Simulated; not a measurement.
**Run report: GaFe₃, single-point calculation (part 2 of 2)**

Continued. System: GaFe₃ (Pm-3m, 4 atoms in the cell). Method: DFT, PBE, plane waves, PAW, Ueff = 6 eV on Fe d, spin-polarised; cutoff 420 eV, 12×12×12 k-mesh, Gaussian smearing of 0.1 eV, collinear spins. The structure derives from an entry of the Crystallography Open Database.

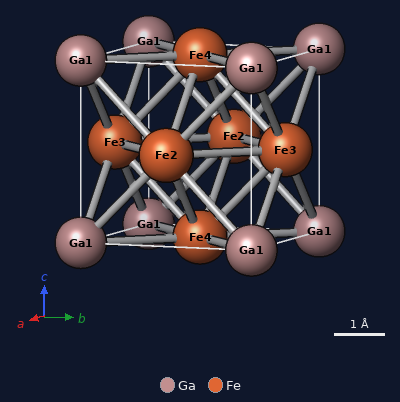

Fig. 1: The structure as given in the input (ball-and-stick view of the cell of the calculation, seen slightly off an axis; atoms are numbered from 1 in the order of the input).

The program's output, continued
```
SCF iter   1: F=—  HF=-17229.347924 eV  |F-HF|=—  |Δ(HF+E_count)|=         —  Δρ=3.84e-6 (↑3.84e-6 ↓2.74e-6)  dr2=1.87e-8  dr2_m=4.48e-10  M=4.984 μB ∫|m|=5.505 μB  ethr=3.06e-11  ⟨swp⟩=1.0  Hψ=58072  notcnv=0
preconditioner: auto → Kerker (q_TF=auto, 2.804 Å⁻¹)  [metal: Δε(μ)=0.092 eV  Ē_g=23.053 eV  σ=0.100 eV  W_gap=0.48  n_scr=18 (ndim 8)  ℏωp=31.4 eV  f_vac=0.000  D(μ)=0.36/eV (n_scr^D=0)]
spin=Collinear: Kerker preconditioning applied to the charge; magnetization (m = ρ↑ − ρ↓) channel mixes plain (no charge-response kernel on spin).
SCF iter   2: F=—  HF=-17229.347924 eV  |F-HF|=—  |Δ(HF+E_count)|=   2.47e-8  Δρ=1.05e-5 (↑1.05e-5 ↓7.71e-6)  dr2=1.33e-7  dr2_m=1.18e-9  M=4.984 μB ∫|m|=5.505 μB  β_m=0.30  ethr=3.06e-11  ⟨swp⟩=4.4  Hψ=31147  notcnv=0
SCF iter   3: F=-17229.347924 eV  HF=-17229.347924 eV  |F-HF|=7.65e-9  |Δ(HF+E_count)|=   2.59e-8  Δρ=1.95e-6 (↑1.95e-6 ↓1.87e-6)  dr2=8.94e-9  dr2_m=3.03e-12  M=4.984 μB ∫|m|=5.505 μB  ethr=3.06e-11  ⟨swp⟩=1.1  Hψ=39815  notcnv=0
SCF 2 converged in 3 iterations: F = -17229.347924 eV  dr2 = 8.94e-9
  greatest PAW one-centre occupation: 1.001 electrons in one spin orbital (limit 2), on the Fe atom at site 3 (counted from 0), in its partial waves of l = 1
Symmetry: 12 space group operations
k-points: 189 of 1728
iter 1 solved again at ethr=3.06e-11 eV; its pass at ethr=1.64e-6 eV (dr2=1.87e-8 eV) is discarded
SCF iter   1: F=—  HF=-17229.347924 eV  |F-HF|=—  |Δ(HF+E_count)|=         —  Δρ=3.84e-6 (↑3.84e-6 ↓2.74e-6)  dr2=1.87e-8  dr2_m=4.48e-10  M=4.984 μB ∫|m|=5.505 μB  ethr=3.06e-11  ⟨swp⟩=1.0  Hψ=92232  notcnv=0
spin=Collinear: Kerker preconditioning applied to the charge; magnetization (m = ρ↑ − ρ↓) channel mixes plain (no charge-response kernel on spin).
SCF iter   2: F=—  HF=-17229.347924 eV  |F-HF|=—  |Δ(HF+E_count)|=   2.47e-8  Δρ=1.05e-5 (↑1.05e-5 ↓7.71e-6)  dr2=1.33e-7  dr2_m=1.18e-9  M=4.984 μB ∫|m|=5.505 μB  β_m=0.30  ethr=3.06e-11  ⟨swp⟩=4.4  Hψ=49498  notcnv=0
SCF iter   3: F=-17229.347924 eV  HF=-17229.347924 eV  |F-HF|=7.65e-9  |Δ(HF+E_count)|=   2.59e-8  Δρ=1.95e-6 (↑1.95e-6 ↓1.87e-6)  dr2=8.94e-9  dr2_m=3.03e-12  M=4.984 μB ∫|m|=5.505 μB  ethr=3.06e-11  ⟨swp⟩=1.0  Hψ=63216  notcnv=0
SCF 3 converged in 3 iterations: F = -17229.347924 eV  dr2 = 8.94e-9
  greatest PAW one-centre occupation: 1.001 electrons in one spin orbital (limit 2), on the Fe atom at site 1 (counted from 0), in its partial waves of l = 1
SCF converged after 27 iterations
Magnetization: 4.9835 μB (32.9918 up, 28.0082 down)
Absolute magnetization: 5.7017 μB (∫|ρ↑−ρ↓|, with the PAW one-centre terms)
Spin contamination: 2.0443 ħ² per cell (⟨S²⟩ above its minimum at these occupations)
Per-site moments (μB) at R_I (Å): [(-0.09564601249662731, 1.0871729919984894), (1.614666249272814, 1.0871729919984894), (1.614666249272813, 1.0871729919984894), (1.614666249272815, 1.0871729919984894)]
Free energy (F): -17229.347924 eV
Harris-Foulkes:  -17229.347924 eV  (|F-HF|=1.14e-8)
Internal energy: -17229.346118 eV  (E = F + TS)
E sigma→0 (E₀):  -17229.347021 eV
Entropy (-TS):   -0.001806 eV (-0.451 meV/atom)
Fermi energy:    16.246662 eV
--- Per-component energies (eV) ---
  E_band       = -742.480341
  E_kinetic    = 1156.841729
  E_local      = -8225.628629  (includes V_loc(G=0)·N_el)
  E_nonlocal   = 1088.380799
  E_hartree    = 3535.857510
  E_xc         = -420.632119
  E_vxc        = -510.432035  (∫ρ·V_xc dr)
  E_hubbard    = -8.031235  (on-site DFT+U / exact-exchange correction)
  E_vhub       = -16.062392  (the Hubbard potential's part of the band-sum identity)
  E_paw        = -6088.048435  (= ΣΔE_a)
  E_vpaw       = -1307.308840  (= ΣTr[D̂ρ^β])
  E_aug_tail   = 0.001753  (compensation charges beyond the density's cutoff)
  E_ewald      = -8268.087492
  E_smearing   = -0.001806  (= −TS)
  E_closure    = 0.000000  (closes the sum)
  Σ components = -17229.347924   (vs F -17229.347924, Δ=0.00e0)
DFT+U double counting: amf (around mean field; hamiltonian.hubbard.double_counting)
--- Forces (eV/Å), atoms counted from 1 ---
  atom   1  Ga    -0.00000000     0.00000000     0.00000000
  atom   2  Fe     0.00000000     0.00000000     0.00000000
  atom   3  Fe     0.00000000    -0.00000000     0.00000000
  atom   4  Fe     0.00000000    -0.00000000     0.00000000
  max |Σ_I F_I| component: 2.35e-28 eV/Å
--- Stress (GPa, compression-positive) ---
        5.619364       0.000000       0.000000
        0.000000       5.619364       0.000000
        0.000000      -0.000000       5.619364
  P = ⅓ Tr σ = 5.6194 GPa (56.194 kbar)
--- Band table (eV; the first three rows and the last of 168) ---
  k-point 0 ↑: bands = ["-72.2221", "-72.1820", "-72.1820", "-38.6272", "-38.6272", "-38.6272", "-38.5941", "-38.5941", "-38.5941", "-37.5060", "-37.5060", "-37.5060", "1.7401", "1.7401", "1.7793", "1.7793", "1.7793", "5.7389", "10.0239", "10.9265", "10.9265", "12.4631", "12.4631", "12.4631", "13.5866", "13.5866", "13.7498", "14.7493", "14.7493", "14.7493", "16.1529", "16.1529", "16.1529", "17.6514", "17.6514", "17.6514", "20.6189", "22.4280", "22.4280", "26.4228", "26.4228", "26.4228", "28.2643", "28.2643", "28.2643", "31.6564", "31.6564", "31.6564", "32.5176", "35.6954", "35.8630", "35.8630", "38.8105", "38.8105", "38.8105", "41.3698", "41.3698", "41.3699", "44.8841", "48.8526", "48.8526", "48.8526", "50.7653"]
  k-point 1 ↑: bands = ["-72.2214", "-72.1826", "-72.1820", "-38.6269", "-38.6265", "-38.6265", "-38.5945", "-38.5945", "-38.5943", "-37.5067", "-37.5062", "-37.5062", "1.7416", "1.7450", "1.7796", "1.7800", "1.7800", "5.8160", "10.0609", "10.9019", "10.9694", "12.4153", "12.4153", "12.4753", "13.5435", "13.5864", "13.7195", "14.7331", "14.7655", "14.7655", "15.7182", "16.1745", "16.1745", "17.6515", "17.7267", "17.7267", "20.8375", "22.4338", "22.8129", "26.1460", "26.2604", "26.2604", "27.9753", "28.0458", "28.0458", "31.6564", "32.2545", "32.2545", "32.8420", "35.5469", "36.0249", "36.3415", "38.0987", "38.0987", "38.4882", "41.7159", "42.0882", "42.0882", "45.0853", "47.2633", "49.0120", "49.0120", "50.7678"]
  k-point 2 ↑: bands = ["-72.2196", "-72.1841", "-72.1818", "-38.6261", "-38.6244", "-38.6244", "-38.5958", "-38.5958", "-38.5947", "-37.5085", "-37.5067", "-37.5067", "1.7457", "1.7585", "1.7804", "1.7820", "1.7820", "6.0450", "10.1615", "10.8164", "11.0938", "12.2924", "12.2924", "12.5093", "13.4125", "13.5761", "13.6395", "14.6881", "14.8101", "14.8196", "14.8196", "16.1808", "16.1808", "17.6517", "17.9919", "17.9919", "21.0998", "22.4516", "23.9607", "25.5349", "25.5852", "25.5852", "27.2956", "28.0343", "28.0343", "31.6562", "33.5306", "33.5752", "33.5752", "35.1976", "36.5695", "36.8178", "36.8178", "37.5874", "37.7618", "42.6557", "43.3974", "43.3974", "43.8298", "47.0863", "49.4756", "49.4756", "50.7751"]
  k-point 83 ↓: bands = ["-70.4016", "-70.4016", "-70.4016", "-36.6991", "-36.5322", "-36.5322", "-36.5322", "-36.4608", "-36.4608", "-36.3697", "-36.3697", "-36.3697", "1.7376", "1.7376", "1.7376", "1.8316", "1.8316", "10.0420", "10.2794", "10.2794", "10.2794", "12.5441", "12.5441", "12.5441", "13.7349", "13.7349", "13.7349", "15.7994", "17.5933", "17.5933", "18.5661", "18.5661", "18.5661", "18.6815", "18.6815", "18.6815", "19.3397", "20.4206", "20.4206", "20.4206", "33.1931", "33.1931", "33.1931", "34.8271", "34.8271", "34.8271", "34.8540", "36.4376", "36.4376", "37.9192", "37.9192", "37.9192", "38.1134", "38.1134", "39.3306", "39.3307", "39.3307", "40.4777", "40.4777", "40.4777", "41.6686", "45.3997", "45.3997"]
Occupation matrices written to [file]
```

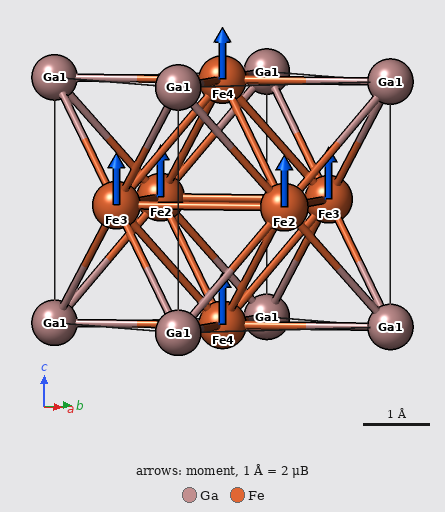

Fig. 2: Magnetic moments of the sites as blue arrows (ball-and-stick view of the cell of the calculation, seen at an oblique angle; atoms are numbered from 1 in the order of the input); small moments hardly show. The run is collinear, so the axis drawn is arbitrary. Site moments: all 3 Fe atoms (1.61 μB); Ga1 (−0.10 μB). They are counted near the atoms and needn't add up to the moment of the cell.

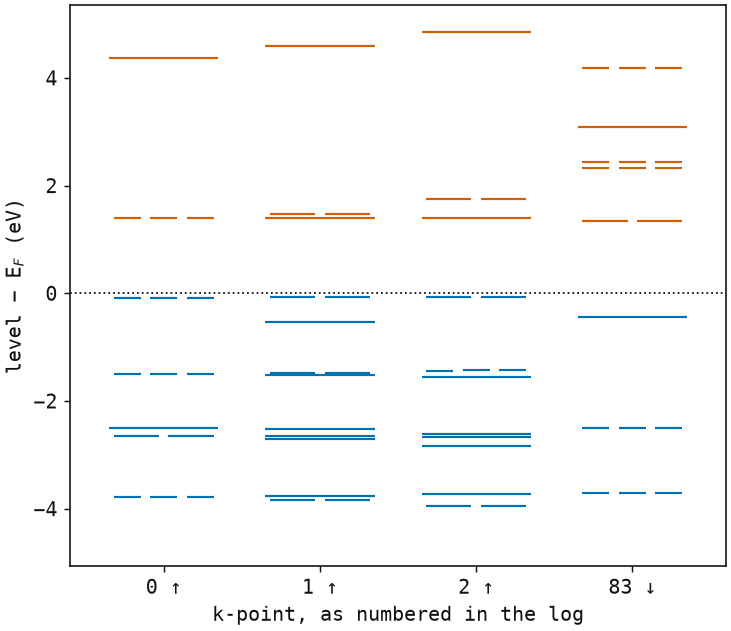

Fig. 3: Kohn–Sham levels near the Fermi level (dotted) at the few k-points that the log prints; levels within 0.02 eV of each other stand side by side. The system is metallic on the full mesh.

The run was set up as follows.

Input file
```yaml
crystal:
  lattice:
    - [3.7272600968, 0.0, 0.0]
    - [0.0, 3.7272600968, 0.0]
    - [0.0, 0.0, 3.7272600968]
  atoms:
    - { symbol: Ga, position: [0.0, 0.0, 0.0], spin: -0.12 }
    - { symbol: Fe, position: [0.0, 0.5, 0.5], spin: 2.64 }
    - { symbol: Fe, position: [0.5, 0.0, 0.5], spin: 2.64 }
    - { symbol: Fe, position: [0.5, 0.5, 0.0], spin: 2.64 }
basis:
  ecutwfc: 420
kpoints:
  mp_grid: { grid: [12, 12, 12] }
hamiltonian:
  xc: pbe
  hubbard: { sites: [{ species: Fe, l: d, u_eff: 6.0 }], double_counting: amf }
scf:
  occupations: { method: gaussian, width: 0.1 }
  initial_density: { chi_scale: 0.1 }
  n_extra_bands: 32
output:
  forces: true
  eigenvalues: true
  stress: true
magnetization:
  spin_polarized: true
```

Command:
```bash
dft run input.yaml --threads 1 --pin off --max-ram 2560MiB --backend cpu --events-out ev --progress --plain --runs-dir out
```

Results in brief

| quantity | value |
| --- | --- |
| outcome | converged |
| space group (tolerance 0.01 Å) | Pm-3m (221) |
| electrons treated | 61 |
| free energy | −17229.3479 eV |
| Fermi energy | 16.247 eV |
| gap on the k-point mesh | none (metallic) |
| net moment of the cell | 4.98 μB |
| integrated absolute moment | 5.70 μB |
| pressure | 5.62 GPa |
| largest force (length of the vector) | under 0.001 eV/Å |
| hardware | 1 thread of Arm Neoverse V2, 24 GiB of memory available, shared host |
| wall time | 2 min |
| peak memory | 1.1 GiB |

Settings noted for this run: scf.initial_density.chi_scale set to 0.1; hamiltonian.hubbard set to {"sites": [{"species": "Fe", "l": "d", "u_eff": 6.0}], "double_counting": "amf"}; scf.n_extra_bands set to 32. Notes on the run: the search outside the symmetry group is no proof of a minimum. The cell is under a pressure of 5.6 GPa at this level, so it is not at its volume of zero pressure.
